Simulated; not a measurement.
# Zn₁₅GaSe₁₆ (cell charge +1, with a compensating background) (cell with a defect): what the fields show

Input

```
crystal:
  lattice:
    - [5.6332473133, -5.6332473133, 5.6332473133]
    - [-5.6332473133, 5.6332473133, 5.6332473133]
    - [-5.6332473133, -5.6332473133, -5.6332473133]
  atoms:
    - { symbol: Ga, position: [0.25, 0.75, 0.0] }
    - { symbol: Zn, position: [0.502399786, 0.75, 0.7479882292] }
    - { symbol: Zn, position: [0.75, 0.75, 0.5] }
    - { symbol: Zn, position: [-0.0020117708, 0.002399786, 1.0] }
    - { symbol: Zn, position: [0.25, 0.002399786, 0.7479882292] }
    - { symbol: Zn, position: [-0.0020117708, 0.75, 0.252399786] }
    - { symbol: Zn, position: [0.75, 0.25, 0.0] }
    - { symbol: Zn, position: [0.5020117708, 0.0020117708, 0.5044115568] }
    - { symbol: Zn, position: [0.7544115568, 0.0020117708, 0.2520117708] }
    - { symbol: Zn, position: [-0.002399786, 0.2455884432, 0.747600214] }
    - { symbol: Zn, position: [0.502399786, 0.4979882292, 0.0] }
    - { symbol: Zn, position: [0.25, 0.25, 0.5] }
    - { symbol: Zn, position: [0.7455884432, 0.497600214, 0.747600214] }
    - { symbol: Zn, position: [0.5020117708, 0.2544115568, 0.2520117708] }
    - { symbol: Zn, position: [-0.002399786, 0.497600214, 0.4955884432] }
    - { symbol: Zn, position: [0.25, 0.4979882292, 0.252399786] }
    - { symbol: Se, position: [0.25, 0.0114490349, 0.0] }
    - { symbol: Se, position: [0.5004222274, 0.0004222274, 0.7523266157] }
    - { symbol: Se, position: [0.7480956117, -0.0023266157, 0.4980956117] }
    - { symbol: Se, position: [-0.0004222274, 0.2519043883, 0.0] }
    - { symbol: Se, position: [0.25, 0.2519043883, 0.7495777726] }
    - { symbol: Se, position: [0.0023266157, 0.0004222274, 0.2504222274] }
    - { symbol: Se, position: [0.7519043883, 0.4995777726, 0.0] }
    - { symbol: Se, position: [0.4976733843, 0.2480956117, 0.4980956117] }
    - { symbol: Se, position: [0.7480956117, 0.2480956117, 0.2476733843] }
    - { symbol: Se, position: [-0.0114490349, 0.4885509651, 0.7385509651] }
    - { symbol: Se, position: [0.5114490349, 0.75, 0.0] }
    - { symbol: Se, position: [0.25, 0.4995777726, 0.5019043883] }
    - { symbol: Se, position: [0.7519043883, 0.75, 0.7495777726] }
    - { symbol: Se, position: [0.5004222274, 0.5023266157, 0.2504222274] }
    - { symbol: Se, position: [-0.0004222274, 0.75, 0.5019043883] }
    - { symbol: Se, position: [0.25, 0.75, 0.2614490349] }
  host:
    lattice:
      - [0.0, 2.8166236567, 2.8166236567]
      - [2.8166236567, 0.0, 2.8166236567]
      - [2.8166236567, 2.8166236567, 0.0]
    atoms:
      - { symbol: Zn, position: [0.0, 0.0, 0.0] }
      - { symbol: Se, position: [0.75, 0.75, 0.75] }
total_charge: 1
basis:
  ecutwfc: 420
  xc_grid: 2
kpoints:
  mp_grid: { grid: [2, 2, 2], shift: [0.5, 0.5, 0.5] }
hamiltonian:
  xc: pbesol
scf:
  occupations: { method: gaussian, width: 0.02 }
output:
  forces: true
  stress: false
  eigenvalues: true
  charged_corrections:
    defect_position: [0.25, 0.75, 0.0]
    epsilon: [[10.3105, 0.0, 0.0], [0.0, 10.3105, 0.0], [0.0, 0.0, 10.3105]]
  write_density: true
  write_potential: true
  elf: true
  volumetric_format: npy
relax:
  adjacent_minimum: "off"
  f_tol: 0.03
  max_steps: 40
```

Run with:

```sh
dft run input.yaml --threads 8 --pin off --max-ram 16384MiB --backend cpu --events-out ev --progress --plain --runs-dir out
```

The fields are those of the run's last geometry, not of the input's.

Level of theory: DFT PBEsol, scalar-relativistic, plane waves, PAW.

In a PAW calculation such maps are meaningful between the atoms, not at the nuclei.

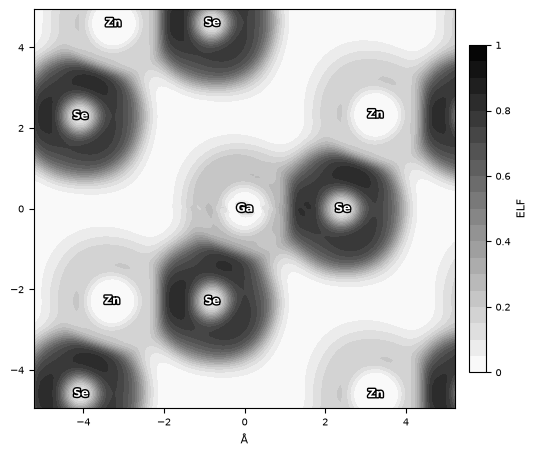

Figure 1. ELF on the (101̄) plane of the calculation cell.

> What do the fields say about this system?

The plane passes through Ga, Zn and Se nuclei.
Zn–Se (2.44 Å): the ELF is about 0.60 at the midpoint.
Ga–Se (2.43 Å): the ELF is about 0.70 at the midpoint.
Zn–Se (2.48 Å): the ELF is about 0.60 at the midpoint.

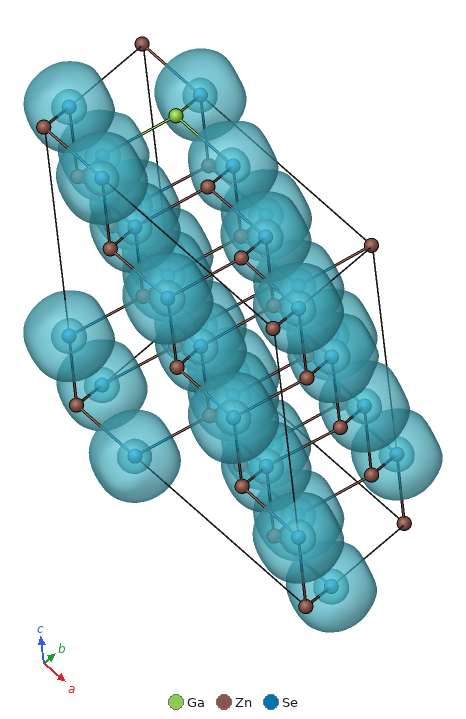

Figure 2. Isosurface of the electron localisation function at 0.6 (cyan), seen slightly off an axis. Only the valence region is drawn (cores and ρ < 0.01 e/Å³ removed). Sticks mark near contacts.

> What do the ELF domains correspond to?

The ELF exceeds this value in four regions on Se in which the atom's valence shell and bonds are merged and twelve regions wrapped around Se (the valence shell of each), counted in one cell of 32 atoms. Regions shared between cells count once.


Zn–Se (2.43 Å): the ELF is about 0.60 at the midpoint.

> Does the calculation give a band gap?

It is gapped, with a Kohn–Sham gap of 2.5 eV at the computed k-points, an upper bound to the gap of this method.

Time and hardware: the PBEsol relaxation behind this (32 atoms in its input) took 44 s on 8 threads of Arm Neoverse V1, with a peak memory of 2.2 GiB. The machine was shared, and the program was a development build.
